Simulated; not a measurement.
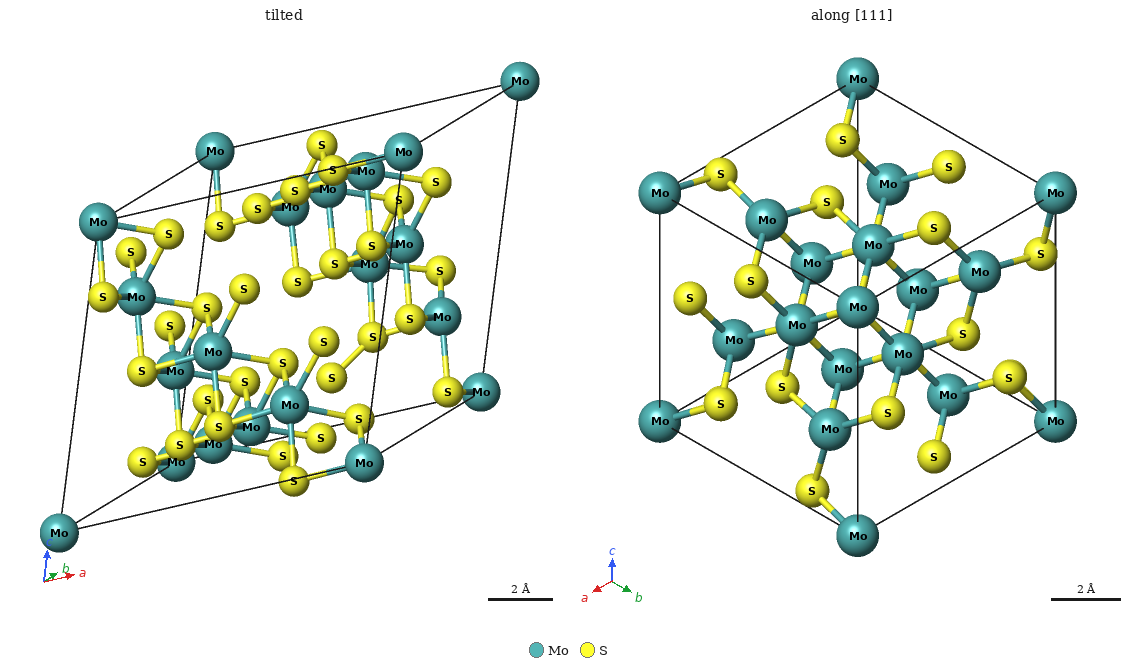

Ball-and-stick representation of a periodic structure, projected slightly off an axis and along [111]. The edges of the simulation cell are marked.

What can be read from this drawing?

Formula: Mo13S27. No point symmetry survives, so the space group is P1. The cell has 40 atoms, namely 13 Mo, 27 S. Mo bonds to six S in a trigonal prismatic arrangement at about 2.4 Å. Not all metal-metal contacts are counted. The bonds build Mo13S27 layers parallel to (111).

The model was built from a structure listed in the Materials Project, repeated into a supercell with a point defect put in. The atoms were relaxed in a fixed cell with DFT PBE, scalar-relativistic, plane waves, PAW.

The PBE relaxation behind this (40 atoms in its input) needed 3.2 min of wall time on 4 threads of AMD EPYC 7R43 (Zen 3), with a peak memory of 3.4 GiB. The host was shared with other jobs. The program was a development build.
